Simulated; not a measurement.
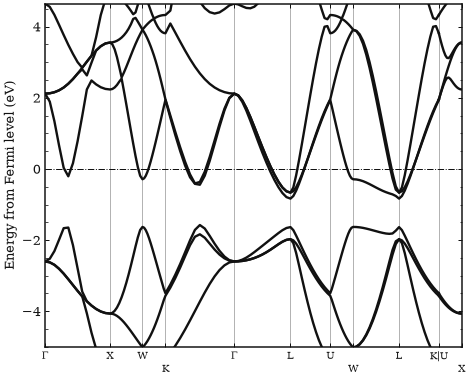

Band structure. Energies are counted from the Fermi level.

**Which Bravais lattice do the labels of the path belong to?**

A face-centred cubic lattice: the path Γ–X–W–K–Γ–L–U–W–L–K|U–X runs through the special points of its Brillouin zone.

Input of the run:

```yaml
crystal:
  lattice:
    - [0.0, 3.235, 3.235]
    - [3.235, 0.0, 3.235]
    - [3.235, 3.235, 0.0]
  atoms:
    - { symbol: Bi, position: [0.0, 0.0, 0.0] }
    - { symbol: Te, position: [0.5, 0.5, 0.5] }
hamiltonian:
  xc: revpbe
  pseudopotentials: { kind: paw }
kpoints:
  mp_grid: { grid: [7, 7, 7] }
  band_path:
    path:
      - [[0.0, 0.0, 0.0], [0.5, 0.0, 0.5], [0.5, 0.25, 0.75], [0.375, 0.375, 0.75], [0.0, 0.0, 0.0], [0.5, 0.5, 0.5], [0.625, 0.25, 0.625], [0.5, 0.25, 0.75], [0.5, 0.5, 0.5], [0.375, 0.375, 0.75]]
      - [[0.625, 0.25, 0.625], [0.5, 0.0, 0.5]]
    npoints: 14
scf:
  occupations: { method: fermi_dirac, width: 0.05 }
  n_extra_bands: 6
output:
  forces: true
  stress: true
  eigenvalues: true
  fatbands: false
  write_density: true
  write_potential: true
  elf: true
  volumetric_format: npy
```

System: rocksalt BiTe, space group Fm-3m (No. 225), 2 atoms in the primitive cell.

Method: revPBE, built-in PAW, no spin polarisation, no spin-orbit coupling, 7×7×7 k mesh, 420 eV cutoff, Fermi-Dirac smearing of 0.05 eV.

**Metal, semiconductor or insulator?**

A metal: bands cross the Fermi level along this path.

**Which levels at U lie nearest to the Fermi level?**

At U the nearest levels lie 3.49 eV below and 1.94 eV above the Fermi level.

Spin-orbit coupling is left out, which matters for Bi and Te. The PAW data sets were made with another functional. Bands are joined in order of energy, so crossings between the computed points show as kinks or gaps.

Run time: the revPBE band structure behind this (2 atoms in its input) needed 3.1 s (wall time) on 2 threads of AMD EPYC 7R32 (Zen 2), with a peak memory of 0.46 GiB. Launch command: `dft run input.yaml --threads 2 --pin off --max-ram 5632MiB --backend cpu --events-out ev --progress --plain --runs-dir out`. The host was shared, so the time is rough. The program was a development build.
